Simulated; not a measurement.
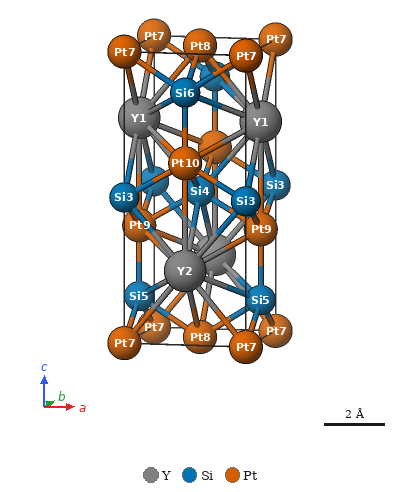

The structure (ball-and-stick view of the cell of the calculation, seen slightly off an axis; atoms are numbered from 1 in the order of the input). An atom can appear more than once, as a periodic image.

**YPt2Si2: single-point calculation**

YPt2Si2 (10 atoms in the cell), computed with DFT, PBE, plane waves, PAW, no spin polarisation.

The structure derives from an entry of the Crystallography Open Database. Figures and captions count atoms from 1; the log counts them from 0 in places.

Input:
```yaml
crystal:
  lattice:
    - [4.2009496293, 0.0, 0.0]
    - [0.0, 4.2009496293, 0.0]
    - [0.0, 0.0, 9.8727758162]
  atoms:
    - { symbol: "Y", position: [0.0, 0.5, 0.7456245261] }
    - { symbol: "Y", position: [0.5, 0.0, 0.2543754739] }
    - { symbol: Si, position: [0.0, 0.0, 0.5] }
    - { symbol: Si, position: [0.5, 0.5, 0.5] }
    - { symbol: Si, position: [0.0, 0.5, 0.1337689365] }
    - { symbol: Si, position: [0.5, 0.0, 0.8662310635] }
    - { symbol: Pt, position: [0.0, 0.0, 0.0] }
    - { symbol: Pt, position: [0.5, 0.5, 0.0] }
    - { symbol: Pt, position: [0.0, 0.5, 0.3763184103] }
    - { symbol: Pt, position: [0.5, 0.0, 0.6236815897] }
basis:
  ecutwfc: 420
kpoints:
  mp_grid: { grid: [3, 3, 1] }
hamiltonian:
  xc: pbe
scf:
  occupations: { method: gaussian, width: 0.05 }
  mixing: { algorithm: broyden, beta: 0.3, ndim: 8 }
output:
  forces: true
  eigenvalues: true
  stress: true
```

Launch command:
```bash
dft run input.yaml --threads 8 --pin off --max-ram 14336MiB --backend cpu --events-out ev --progress --plain --runs-dir out
```

Output:
```
Engine: dft, aarch64-unknown-linux-gnu
Pseudopotentials: kind: paw
Pseudopotential: Y, paw, valence charge 11, recommended cutoff 420 eV (normal), Y.paw
Pseudopotential: Si, paw, valence charge 4, recommended cutoff 420 eV (normal), Si.paw
Pseudopotential: Pt, paw, valence charge 18, recommended cutoff 420 eV (normal), Pt.paw
Functional definition: PBE
  parameter kappa = 0.804
  parameter beta = 0.06672455060314922
  exchange = pbe_x(kappa = kappa, mu = beta*pi^2/3)
  correlation = pbe_c(beta = beta)
Crystal: 10 atoms, lattice volume = 174.235 Å³
Basis set: ecut = 420 eV, 3373 PW (Γ), exchange–correlation on 60×60×144 points (8 copies of the dense FFT grid, shifted against one another)
Bands: 66, of which v1, the nominal top of the filled ones, is band 55 counted from 1 (54 counted from 0)
Symmetry: 16 space group operations
Space group: P4/nmm (ITA 129), of the structure as read, at distance tolerance 5.6e-5 Å
k-points: 3 of 9
Non-local potential: Y, projectors of the file, l = 0: 3, l = 1: 2, l = 2: 2, l = 3: 1
Non-local potential: Si, projectors of the file, l = 0: 2, l = 1: 2, l = 2: 2
Non-local potential: Pt, projectors of the file, l = 0: 3, l = 1: 2, l = 2: 2, l = 3: 1
PAW form: soft (Blöchl's): semilocal exchange-correlation on the pseudo side does not see the compensation charge
PAW one-centre angular grid: Y, 590 points (default); XC on 64 Gauss nodes
PAW one-centre angular grid: Si, 110 points (default); XC on 64 Gauss nodes
PAW one-centre angular grid: Pt, 590 points (default); XC on 64 Gauss nodes
Initial density: superposition of atomic densities (neutral atoms: chi_scale 0, normalization atom), corrected by the library's trained network
Initial wavefunctions: pseudopotential atomic-orbital guess
Functional: x = pbe(κ = 0.804, μ = 0.2195149727645171), c = pbe(β = 0.06672455060314922)
SCF iter   1: F=—  HF=-60343.785001 eV  |F-HF|=—  |Δ(HF+E_count)|=         —  Δρ=4.16e-3  dr2=2.07e-2  ethr=1.77e-3  ⟨swp⟩=6.0  Hψ=742  notcnv=0  defer=3
preconditioner: auto → Resta (q_TF=auto, 2.527 Å⁻¹)  ε∞=6.8  [insulator: Δε(μ)=0.530 eV  Ē_g=10.075 eV  σ=0.050 eV  W_gap=0.50  n_scr=54 (ndim 8)  ℏωp=24.2 eV  f_vac=0.000  D(μ)=10.03/eV (n_scr^D=86)  ε∞_Penn≈6.8]
SCF iter   2: F=—  HF=-60343.785714 eV  |F-HF|=—  |Δ(HF+E_count)|=   7.14e-4  Δρ=2.91e-3  dr2=1.01e-2  ethr=1.88e-5  ⟨swp⟩=2.0  Hψ=293  notcnv=0  defer=3  κ⁻¹=1.0e0(r=1)
SCF iter   3: F=—  HF=-60343.785792 eV  |F-HF|=—  |Δ(HF+E_count)|=   7.74e-5  Δρ=1.46e-3  dr2=2.32e-3  ethr=9.15e-6  ⟨swp⟩=2.0  Hψ=208  notcnv=0  defer=2  κ⁻¹=2.1e-1(r=2)
automatic band count: iteration 3 solves 65 bands in place of 66: the levels show a gap, and the empty bands left out lie too high to hold charge; the band table lists the bands solved (type scf.n_extra_bands for more)
SCF iter   4: F=—  HF=-60343.786011 eV  |F-HF|=—  |Δ(HF+E_count)|=   2.19e-4  Δρ=5.68e-4  dr2=4.99e-4  ethr=2.11e-6  ⟨swp⟩=2.0  Hψ=213  notcnv=0  defer=2  κ⁻¹=1.2e-2(r=3)
SCF iter   5: F=—  HF=-60343.786038 eV  |F-HF|=—  |Δ(HF+E_count)|=   2.69e-5  Δρ=1.70e-4  dr2=4.94e-5  ethr=4.54e-7  ⟨swp⟩=2.0  Hψ=264  notcnv=0  defer=2  κ⁻¹=4.5e-4(r=4)
SCF iter   6: F=—  HF=-60343.786035 eV  |F-HF|=—  |Δ(HF+E_count)|=   2.84e-6  Δρ=6.98e-5  dr2=9.01e-6  ethr=4.49e-8  ⟨swp⟩=2.0  Hψ=274  notcnv=0  defer=2  κ⁻¹=7.7e-5(r=5)
SCF iter   7: F=—  HF=-60343.786036 eV  |F-HF|=—  |Δ(HF+E_count)|=   5.52e-7  Δρ=3.39e-5  dr2=1.00e-6  ethr=8.19e-9  ⟨swp⟩=2.0  Hψ=250  notcnv=0  defer=2  κ⁻¹=1.5e-5(r=6)
SCF iter   8: F=—  HF=-60343.786036 eV  |F-HF|=—  |Δ(HF+E_count)|=   4.62e-7  Δρ=1.16e-5  dr2=1.66e-7  ethr=9.12e-10  ⟨swp⟩=2.0  Hψ=277  notcnv=0  defer=2  κ⁻¹=2.2e-6(r=7)
SCF iter   9: F=-60343.786036 eV  HF=-60343.786036 eV  |F-HF|=4.86e-9  |Δ(HF+E_count)|=   1.83e-8  Δρ=2.43e-6  dr2=9.96e-9  ethr=9.09e-11  ⟨swp⟩=7.7  Hψ=720  notcnv=0
SCF 1 converged in 9 iterations: F = -60343.786036 eV  dr2 = 9.96e-9
  greatest PAW one-centre occupation: 1.000 electrons in one spin orbital (limit 2), on the Pt atom at site 9 (counted from 0), in its partial waves of l = 0
```

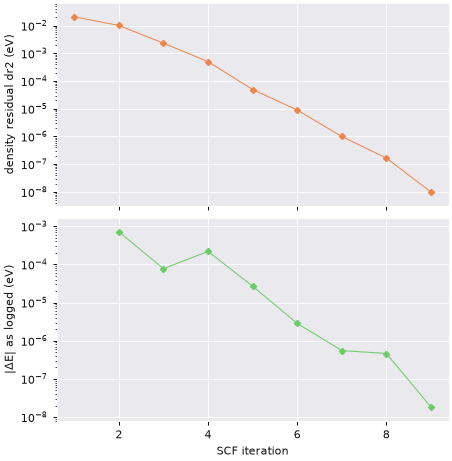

Convergence of the self-consistent field: density residual dr2 and size of the energy change against the SCF iteration. The residual falls at every step.

```
SCF converged after 9 iterations
Stability not checked: this state was not tested for a lower state beside it, because the mixer in use, unlike msr1, does not test its closes by its own steps (another_mixer; see scf.mixing.algorithm and scf.lower_state_search)
Free energy (F): -60343.786036 eV
Harris-Foulkes:  -60343.786036 eV  (|F-HF|=4.86e-9)
Internal energy: -60343.773498 eV  (E = F + TS)
E sigma→0 (E₀):  -60343.779767 eV
Entropy (-TS):   -0.012538 eV (-1.254 meV/atom)
Fermi energy:    15.631214 eV
--- Per-component energies (eV) ---
  E_band       = -1110.540732
  E_kinetic    = 3336.934235
  E_local      = -10300.827821  (includes V_loc(G=0)·N_el)
  E_nonlocal   = 987.665299
  E_hartree    = 3973.925432
  E_xc         = -1625.893790
  E_vxc        = -1811.984925  (∫ρ·V_xc dr)
  E_paw        = -45516.073515  (= ΣΔE_a)
  E_vpaw       = -1270.185189  (= ΣTr[D̂ρ^β])
  E_aug_tail   = 0.000825  (compensation charges beyond the density's cutoff)
  E_ewald      = -11199.504162
  E_smearing   = -0.012538  (= −TS)
  E_closure    = 0.000000  (closes the sum)
  Σ components = -60343.786036   (vs F -60343.786036, Δ=0.00e0)
--- Forces (eV/Å), atoms counted from 1 ---
  atom   1  Y      0.00000000     0.00000000    -0.28785757
  atom   2  Y     -0.00000000     0.00000000     0.28785757
  atom   3  Si     0.00000000     0.00000000    -0.00000000
  atom   4  Si    -0.00000000     0.00000000     0.00000000
  atom   5  Si    -0.00000000     0.00000000    -0.31682657
  atom   6  Si     0.00000000     0.00000000     0.31682657
  atom   7  Pt    -0.00000000     0.00000000     0.00000000
  atom   8  Pt     0.00000000     0.00000000    -0.00000000
  atom   9  Pt     0.00000000     0.00000000    -0.05262123
  atom  10  Pt    -0.00000000     0.00000000     0.05262123
  max |Σ_I F_I| component: 0.00e0 eV/Å
--- Stress (GPa, compression-positive) ---
        0.148707       0.000000      -0.000000
        0.000000       0.148707      -0.000000
       -0.000000      -0.000000      -1.413518
  P = ⅓ Tr σ = -0.3720 GPa (-3.720 kbar)
--- Band table (eV) ---
  k-point 0: bands = ["-84.0066", "-84.0065", "-83.4293", "-83.4213", "-38.2572", "-38.2533", "-38.2222", "-38.2222", "-38.2197", "-38.2197", "-37.7364", "-37.7364", "-37.6511", "-37.6290", "-37.6286", "-37.6286", "-27.3800", "-27.3796", "-7.4662", "-7.4499", "-7.3353", "-7.3353", "-7.3348", "-7.3348", "3.5565", "4.7254", "6.0992", "7.6753", "8.4713", "9.1162", "9.1971", "9.1971", "9.3491", "9.7224", "9.8914", "9.8914", "9.9203", "10.8498", "11.0809", "11.1226", "11.1226", "11.4904", "11.8501", "11.8501", "11.8833", "12.5271", "13.0522", "13.1895", "13.9764", "13.9764", "14.3821", "14.3821", "14.5263", "15.8527", "16.0861", "16.5317", "16.8593", "17.0098", "17.0098", "17.1573", "17.7317", "17.7317", "18.3256", "18.3710", "18.4994"]
  k-point 1: bands = ["-84.0065", "-84.0065", "-83.4273", "-83.4233", "-38.2562", "-38.2542", "-38.2226", "-38.2215", "-38.2214", "-38.2203", "-37.7106", "-37.7095", "-37.6568", "-37.6557", "-37.6454", "-37.6344", "-27.3777", "-27.3774", "-7.4520", "-7.4441", "-7.3959", "-7.3953", "-7.3317", "-7.3314", "4.4453", "5.4847", "6.1831", "6.6272", "9.3741", "9.3906", "9.3985", "9.5179", "9.7509", "9.9362", "9.9574", "10.0810", "10.2254", "10.7102", "10.7157", "10.9678", "11.0516", "11.3610", "11.3814", "11.5438", "11.5444", "12.0972", "12.2337", "12.3225", "12.3339", "12.7173", "14.2513", "14.2649", "14.3270", "15.6312", "15.7895", "15.9532", "16.3082", "17.3692", "17.6891", "17.7225", "17.7874", "17.8577", "18.2010", "18.9465", "18.9737"]
  k-point 2: bands = ["-84.0065", "-84.0065", "-83.4263", "-83.4243", "-38.2555", "-38.2545", "-38.2236", "-38.2230", "-38.2209", "-38.2203", "-37.7456", "-37.7189", "-37.6483", "-37.6425", "-37.6370", "-37.6212", "-27.3757", "-27.3756", "-7.4433", "-7.4395", "-7.3896", "-7.3859", "-7.3851", "-7.3820", "5.2111", "6.0550", "6.4320", "6.6538", "8.4901", "8.7821", "9.1363", "9.2562", "10.1812", "10.3053", "10.4578", "10.4591", "10.5823", "10.7657", "10.8347", "10.8873", "11.0736", "11.1699", "11.4832", "11.5088", "11.5827", "12.1565", "12.3173", "12.4854", "12.5649", "12.7747", "12.8025", "13.6542", "13.7637", "14.1269", "14.7183", "14.9821", "15.1072", "15.9688", "18.2461", "18.4325", "18.7255", "18.8457", "18.9448", "19.0420", "19.2688"]
```

Key numbers:

- outcome: converged
- space group (tolerance 0.01 Å): P4/nmm (129)
- electrons treated: 110
- free energy: −60343.7860 eV
- Fermi energy: 15.631 eV
- gap on the k-point mesh: none (metallic)
- pressure: −0.37 GPa
- largest force (length of the vector): 0.317 eV/Å
- hardware: 8 threads of Arm Neoverse V1, 24 GiB of memory available, shared host
- wall time: 0.72 s (CPU time 4.2 s)
- peak memory: 0.5 GiB

Notes:

Settings chosen away from the usual ones: scf.mixing.algorithm set to broyden; scf.mixing.beta set to 0.3; scf.mixing.ndim set to 8; kpoints.mp_grid.grid set to [3, 3, 1] (from [8, 8, 4]). These settings are looser than, or depart from, a standard set-up, so the numbers are not reference values for this system. Spin–orbit coupling is left out, which matters for Pt.
